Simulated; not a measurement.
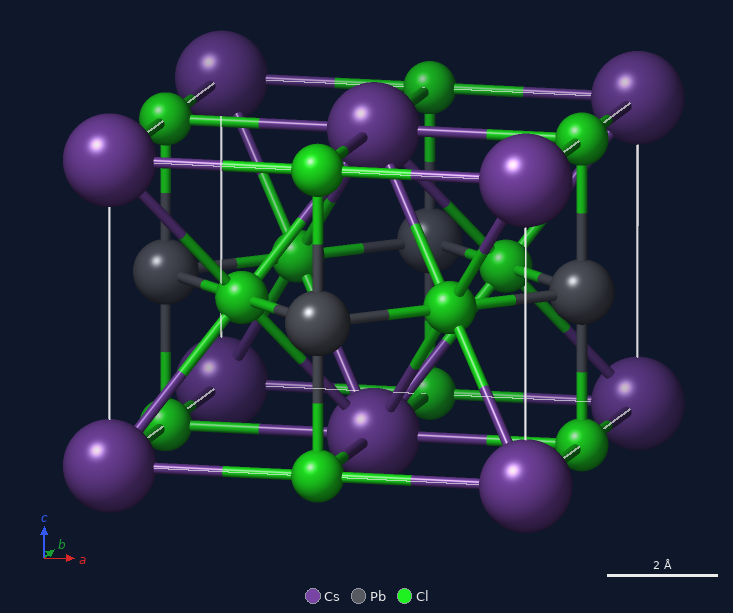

We look at a ball-and-stick model of the crystal slightly off an axis. Thin lines show the conventional unit cell, with boundary atoms drawn in all their periodic places.

CsPbCl3, space group Cmmm (No. 65), a = 7.834 Å, b = 8.222 Å, c = 5.677 Å, α = 90.00°, β = 90.00°, γ = 90.00°. Source of the structure: a structure as deposited in the Crystallography Open Database. The cell was then strained or its atoms displaced on purpose. It went into a calculation with the program.

This one geometry was computed with an electronic-structure code (DFT, plane waves, PAW) at three levels of theory: HSE06, r2SCAN and PBE. It was relaxed with r2SCAN and then strained.

Question: How does the band gap change with the level of theory?

Answer: PBE: a gap of 2.00 eV, direct; r2SCAN: a gap of 2.36 eV, direct; HSE06: a gap of 2.69 eV, direct.

Question: Collect the results in a table.

Answer:
| level | cutoff (eV) | k-mesh of the run's cell | gap (eV) | pressure (GPa) |
| --- | --- | --- | --- | --- |
| HSE06 | 420 | 4×4×4 | 2.69 | 0.4 |
| r2SCAN | 500 | 4×4×4 | 2.36 | 0.0 |
| PBE | 420 | 4×4×4 | 2.00 | 0.8 |

Gaps are taken on the k-mesh or band path of each run.

Wall time of the runs with 5 atoms in the input: PBE single point, 2.8 s; r2SCAN single point, 6 s; HSE06 single point, 1.8 min. They ran on 4 threads of Arm Neoverse V1. Each time covers all that its run computed. The hosts were shared, and the program was a development build.
